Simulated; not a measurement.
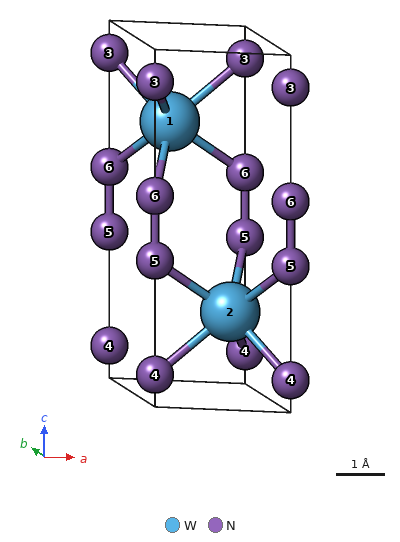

*The structure as given in the input (ball-and-stick view of the cell of the calculation, seen slightly off an axis; atoms are numbered from 1 in the order of the input).*

## WN2: single-point calculation (part 1 of 2)

System: WN2 (P6₃/mmc, 6 atoms in the cell).
Method: DFT, HSE06, plane waves, PAW, no spin polarisation (unnamed code).

The structure derives from a Materials Project entry. The geometry comes from this level: r2SCAN. Figures and captions count atoms from 1; the log counts them from 0 in places.

### What the program printed
```
Warning: output.stress: scf.convergence.dr2_threshold = 1e-7 eV (the SCF's general default) is looser than the 6e-10 eV advised for a printed stress (1e-10 eV for each atom of the cell: 6). What an SCF threshold leaves in a stress goes as its square root, and in the free energy as the threshold itself, and one threshold admits the most on a small cell: of the crystals measured, under no hybrid functional and no lock of the moments, on runs that ended without the residual-converged pass, on stresses that held no estimate of that error, the worst erred by over 100 MPa in a component at 1e-7 eV an atom and by under 5 at 1e-10. Set scf.convergence.dr2_threshold to 6e-10 eV or tighter. The threshold is an SCF's pass mark: one that does not reach it within its budget of iterations ends unconverged, or closes short of it on a stop that the run arms, and scf.convergence.dr2_threshold's page says what that costs each kind of run
Warning: output.stress: scf.exx.energy_threshold = 1e-6 eV is looser than the 6e-8 eV advised for a stress under a hybrid functional (1e-8 eV for each atom of the cell: 6). Every SCF of the exchange loop can meet its threshold on dr2 while the loop round them stops early: no threshold on dr2 bounds what that leaves in the stress. Set scf.exx.energy_threshold to 6e-8 eV or tighter. The threshold is the loop's pass mark: a loop that does not reach it within its budget of cycles ends unconverged, and scf.exx.energy_threshold's page has the law
scf.n_extra_bands = 5 over 24 filled bands (N_el = 48.0): the run solves 29 bands
Engine: dft, x86_64-unknown-linux-gnu
Pseudopotentials: kind: paw
Pseudopotential: W, paw, valence charge 14, recommended cutoff 420 eV (normal), W.paw
Pseudopotential: N, paw, valence charge 5, recommended cutoff 420 eV (normal), N.paw
Functional definition: HSE06
  parameter a = 0.25
  parameter omega = 0.11/bohr
  exchange = pbe_x - a*pbe_x_sr(omega) + a*exact_x_sr(omega)
  correlation = pbe_c
davidson cushion auto → on  (no smearing: the cushion is to keep the highest requested band from converging to the state above it; pin scf.eigensolver.cushion to override)
Crystal: 6 atoms, lattice volume = 57.045 Å³
Basis set: ecut = 420 eV, 1117 PW (Γ), exchange–correlation on 40×40×108 points (8 copies of the dense FFT grid, shifted against one another)
Bands: 29, of which v1, the nominal top of the filled ones, is band 24 counted from 1 (23 counted from 0)
Symmetry: 24 space group operations
Space group: P63/mmc (ITA 194), of the structure as read, at distance tolerance 3.8e-5 Å
k-points: 14 of 72
Non-local potential: W, projectors of the file, l = 0: 3, l = 1: 2, l = 2: 2, l = 3: 1
Non-local potential: N, projectors of the file, l = 0: 2, l = 1: 2, l = 2: 1
PAW form: soft (Blöchl's): semilocal exchange-correlation on the pseudo side does not see the compensation charge
PAW frozen core: W, regenerated for the run's functional, and the local potential with it (the file was generated under x = pbe(κ = 0.804, μ = 0.2195149727645171), c = pbe(β = 0.06672455060314922))
PAW frozen core: N, regenerated for the run's functional, and the local potential with it (the file was generated under x = pbe(κ = 0.804, μ = 0.2195149727645171), c = pbe(β = 0.06672455060314922))
PAW one-centre angular grid: W, 590 points (default); XC on 64 Gauss nodes
PAW one-centre angular grid: N, 110 points (default); XC on 64 Gauss nodes
Initial density: superposition of atomic densities (neutral atoms: chi_scale 0, normalization atom), corrected by the library's trained network
Initial wavefunctions: pseudopotential atomic-orbital guess
Functional: x = pbe(κ = 0.804, μ = 0.2195149727645171), c = pbe(β = 0.06672455060314922), warm-up for x = pbe(κ = 0.804, μ = 0.2195149727645171) + 0.25 (exact − pbe) at short range (hse, ω = 0.20786987370883472 Å⁻¹), c = pbe(β = 0.06672455060314922); HSE06 as pw.x's `hse` composes it (authors' and Libxc's form: `xc: wpbeh`)
SCF iter   1: F=—  HF=-22307.192846 eV  |F-HF|=—  |Δ(HF+E_count)|=         —  Δρ=1.17e-2  dr2=3.15e-2  ethr=1.77e-3  ⟨swp⟩=5.2  Hψ=1723  notcnv=0
preconditioner: auto → none  [insulator: Δε(μ)=1.590 eV  Ē_g=11.134 eV  n_scr=24 (ndim 8)  ℏωp=27.8 eV  f_vac=0.000]
SCF iter   2: F=—  HF=-22307.193410 eV  |F-HF|=—  |Δ(HF+E_count)|=   5.63e-4  Δρ=5.49e-3  dr2=5.95e-3  ethr=6.57e-5  ⟨swp⟩=3.1  Hψ=993  notcnv=0
SCF iter   3: F=—  HF=-22307.195555 eV  |F-HF|=—  |Δ(HF+E_count)|=   2.15e-3  Δρ=2.31e-3  dr2=4.28e-3  ethr=1.24e-5  ⟨swp⟩=3.0  Hψ=1108  notcnv=0
iter 4 solved again at ethr=5.85e-7 eV; its pass at ethr=8.93e-6 eV (dr2=2.81e-4 eV) is discarded
SCF iter   4: F=—  HF=-22307.194756 eV  |F-HF|=—  |Δ(HF+E_count)|=   7.99e-4  Δρ=6.72e-4  dr2=2.86e-4  ethr=5.85e-7  ⟨swp⟩=2.3  Hψ=1935  notcnv=0
SCF iter   5: F=-22307.194722 eV  HF=-22307.194723 eV  |F-HF|=1.34e-6  |Δ(HF+E_count)|=   3.31e-5  Δρ=1.89e-4  dr2=1.02e-5  ethr=5.85e-7  ⟨swp⟩=3.0  Hψ=923  notcnv=0
SCF 1 stopped early in 5 iterations: F = -22307.194722 eV  dr2 = 1.02e-5
  greatest PAW one-centre occupation: 0.999 electrons in one spin orbital (limit 2), on the W atom at site 1 (counted from 0), in its partial waves of l = 0
Initial density: handed on by an earlier stage of this run
Initial wavefunctions: those handed on with the density
Functional: x = pbe(κ = 0.804, μ = 0.2195149727645171) + 0.25 (exact − pbe) at short range (hse, ω = 0.20786987370883472 Å⁻¹), c = pbe(β = 0.06672455060314922); HSE06 as pw.x's `hse` composes it (authors' and Libxc's form: `xc: wpbeh`)
Exchange kernel: α = 0.2500, screened, ω = 0.2079 Å⁻¹, Wigner–Seitz truncation, v(0) = 1036.3781 eV·Å³, q-mesh 6×6×2, nearest image of the exchange supercell L = 15.49 Å, pair-density grid 15×15×40, without the augmentation charges, whose exchange is taken in its separable form by FFT convolution over the k-point mesh (sized by the pseudopotential files, 18×18×54 at the most), smooth part of the exact exchange by density-matrix convolution
Frozen-core exchange: fock
SCF iter   1: F=—  HF=-22308.437700 eV  |F-HF|=—  |Δ(HF+E_count)|=         —  Δρ=1.11e-2  dr2=6.60e-2  ethr=2.12e-7  ⟨swp⟩=7.4  Hψ=2393  notcnv=0
preconditioner: auto → none  [insulator: Δε(μ)=2.240 eV  Ē_g=12.954 eV  n_scr=24 (ndim 8)  ℏωp=27.8 eV  f_vac=0.000]
SCF iter   2: F=—  HF=-22308.414437 eV  |F-HF|=—  |Δ(HF+E_count)|=   2.33e-2  Δρ=5.92e-3  dr2=2.03e-2  ethr=2.12e-7  ⟨swp⟩=6.1  Hψ=1863  notcnv=0  defer=1
SCF iter   3: F=—  HF=-22308.411268 eV  |F-HF|=—  |Δ(HF+E_count)|=   3.17e-3  Δρ=2.35e-3  dr2=5.68e-3  ethr=2.12e-7  ⟨swp⟩=5.0  Hψ=1661  notcnv=0
SCF iter   4: F=—  HF=-22308.428426 eV  |F-HF|=—  |Δ(HF+E_count)|=   1.72e-2  Δρ=2.21e-3  dr2=3.02e-3  ethr=2.12e-7  ⟨swp⟩=4.9  Hψ=1635  notcnv=0
SCF iter   5: F=—  HF=-22308.427605 eV  |F-HF|=—  |Δ(HF+E_count)|=   8.21e-4  Δρ=7.68e-4  dr2=2.03e-4  ethr=2.12e-7  ⟨swp⟩=4.1  Hψ=1395  notcnv=0
SCF iter   6: F=—  HF=-22308.427564 eV  |F-HF|=—  |Δ(HF+E_count)|=   4.12e-5  Δρ=1.14e-4  dr2=4.83e-5  ethr=2.12e-7  ⟨swp⟩=3.0  Hψ=953  notcnv=0
SCF iter   7: F=—  HF=-22308.428177 eV  |F-HF|=—  |Δ(HF+E_count)|=   6.13e-4  Δρ=2.48e-4  dr2=2.75e-5  ethr=6.55e-9  ⟨swp⟩=5.1  Hψ=1632  notcnv=0
SCF iter   8: F=-22308.428169 eV  HF=-22308.428169 eV  |F-HF|=2.88e-7  |Δ(HF+E_count)|=   7.85e-6  Δρ=3.03e-5  dr2=6.07e-7  ethr=6.55e-9  ⟨swp⟩=4.0  Hψ=1232  notcnv=0
SCF 2 stopped early in 8 iterations: F = -22308.428169 eV  dr2 = 6.07e-7
  Residual-converged pass: ⟨swp⟩=3.7  Hψ=1178  notcnv=0  max |occ|·‖R‖ = 6.6e-6 eV (tolerance 6.7e-6 eV)  dr2=6.08e-7  dr2_onsite=3.73e-8  max |Δocc| = 0.0e0
hybrid outer 1: dexx = +2.179e-2 eV, tail = 4.97e-5 eV
Exchange kernel: α = 0.2500, screened, ω = 0.2079 Å⁻¹, Wigner–Seitz truncation, v(0) = 1036.3781 eV·Å³, q-mesh 6×6×2, nearest image of the exchange supercell L = 15.49 Å, pair-density grid 15×15×40, without the augmentation charges, whose exchange is taken in its separable form by FFT convolution over the k-point mesh (sized by the pseudopotential files, 18×18×54 at the most), smooth part of the exact exchange by density-matrix convolution
Frozen-core exchange: fock
SCF iter   1: F=—  HF=-22308.428150 eV  |F-HF|=—  |Δ(HF+E_count)|=         —  Δρ=7.93e-5  dr2=1.81e-6  ethr=5.18e-7  ⟨swp⟩=3.1  Hψ=1001  notcnv=0
preconditioner: auto → none  [insulator: Δε(μ)=2.192 eV  Ē_g=12.878 eV  n_scr=24 (ndim 8)  ℏωp=27.8 eV  f_vac=0.000]
SCF iter   2: F=—  HF=-22308.428152 eV  |F-HF|=—  |Δ(HF+E_count)|=   1.90e-6  Δρ=4.08e-5  dr2=4.08e-7  ethr=2.90e-9  ⟨swp⟩=4.1  Hψ=1324  notcnv=0
SCF iter   3: F=—  HF=-22308.428152 eV  |F-HF|=—  |Δ(HF+E_count)|=   8.45e-8  Δρ=1.65e-5  dr2=4.89e-8  ethr=6.50e-10  ⟨swp⟩=2.7  Hψ=916  notcnv=0
SCF iter   4: F=—  HF=-22308.428152 eV  |F-HF|=—  |Δ(HF+E_count)|=   1.44e-7  Δρ=3.88e-6  dr2=4.24e-9  ethr=7.20e-11  ⟨swp⟩=4.7  Hψ=1309  notcnv=0  defer=1
SCF iter   5: F=-22308.428152 eV  HF=-22308.428152 eV  |F-HF|=7.28e-12  |Δ(HF+E_count)|=   1.53e-9  Δρ=2.85e-7  dr2=9.43e-10  ethr=7.28e-12  ⟨swp⟩=3.1  Hψ=1080  notcnv=0
SCF 3 converged in 5 iterations: F = -22308.428152 eV  dr2 = 9.43e-10
  Residual-converged pass: ⟨swp⟩=3.0  Hψ=993  notcnv=0  max |occ|·‖R‖ = 7.4e-7 eV (tolerance 7.7e-7 eV)  dr2=9.41e-10  dr2_onsite=3.58e-13  max |Δocc| = 0.0e0
```

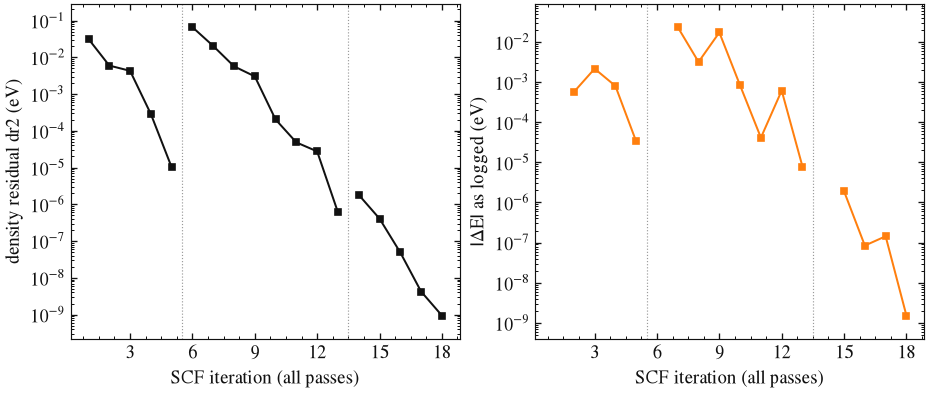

*Convergence of the self-consistent field: density residual dr2 and size of the energy change against the SCF iteration. The run starts with a semilocal functional; after that each stretch between dotted lines is one SCF of the hybrid functional between two exact rebuilds of the exchange operator by the outer loop. Early passes are stopped at a loose threshold.*

The passes take 5, 8 and 5 iterations.

```
hybrid outer 2: dexx = +3.425e-6 eV, tail = 2.07e-8 eV, Δε = 2.45e-3 eV (about 5.18e-5 eV left of the loop's levels), ΔF = 8.28e-4 eV/Å (tail 2.22e-4)
hybrid SCF converged: 2 outer / 13 inner (+5 warm-up), last move |dexx| = 3.43e-6 eV, tail = 2.07e-8 eV
Stability not checked: this state was not tested for a lower state beside it, because the functional holds exact exchange (a hybrid, or Hartree-Fock), whose exchange loop this test does not read (fock_operator; see scf.lower_state_search)
Free energy (F): -22308.428152 eV
Frozen-core exchange: fock
Harris-Foulkes:  -22308.428152 eV  (|F-HF|=7.28e-12)
Internal energy: -22308.428152 eV  (E = F + TS)
E sigma→0 (E₀):  -22308.428152 eV
Fermi energy:    17.231678 eV
--- Per-component energies (eV) ---
  E_band       = -260.986910
  E_kinetic    = 1430.182225
  E_local      = -2091.507901  (includes V_loc(G=0)·N_el)
  E_nonlocal   = 178.184309
  E_hartree    = 710.698921
  E_xc         = -618.590754
  E_vxc        = -623.281051  (∫ρ·V_xc dr)
  E_exx        = -135.255403  (= α·E_x^exact, valence–valence)
  E_paw        = -17653.879339  (= ΣΔE_a)
  E_vpaw       = -305.451399  (= ΣTr[D̂ρ^β])
  E_aug_tail   = 0.000286  (compensation charges beyond the density's cutoff)
  E_ewald      = -4122.326233
  E_core_change = -5.934263  (= ΣΔE_core)
  E_smearing   = -0.000000  (= −TS)
  E_closure    = -0.000000  (closes the sum)
  Σ components = -22308.428152   (vs F -22308.428152, Δ=0.00e0)
--- Forces (eV/Å), atoms counted from 1 ---
  atom   1  W      0.00000000    -0.00000000    -0.00000000
  atom   2  W      0.00000000     0.00000000     0.00000000
  atom   3  N     -0.00000000    -0.00000000     0.05477658
  atom   4  N      0.00000000     0.00000000    -0.05477658
  atom   5  N      0.00000000     0.00000000     0.05477658
  atom   6  N      0.00000000    -0.00000000    -0.05477658
  max |Σ_I F_I| component: 7.40e-17 eV/Å
--- Stress (GPa, compression-positive) ---
       -4.874504       0.000000       0.000000
        0.000000      -4.874504      -0.000000
        0.000000      -0.000000      -7.392979
  P = ⅓ Tr σ = -5.7140 GPa (-57.140 kbar)
--- Band table (eV; the first three rows and the last of 14) ---
  k-point 0: bands = ["-61.0738", "-61.0736", "-23.9806", "-23.9377", "-23.6464", "-23.6464", "-23.6455", "-23.6455", "-5.6163", "-4.4614", "-0.2652", "4.0380", "5.0481", "10.4551", "10.4551", "11.0258", "11.6504", "11.6504", "12.5091", "12.5091", "13.7784", "15.0498", "15.0498", "16.3121", "19.5402", "19.5402", "21.1986", "21.1986", "21.7861"]
```

Run time: the HSE06 single point behind this (6 atoms in its input) needed 32 s on 4 threads of Intel Xeon at 2.5 GHz (Skylake/Cascade Lake), with a peak memory of 1 GiB. Command: `dft run input.yaml --threads 4 --pin off --max-ram 4608MiB --backend cpu --events-out ev --progress --plain --runs-dir out`. The host was shared, and the unnamed code was a development build.
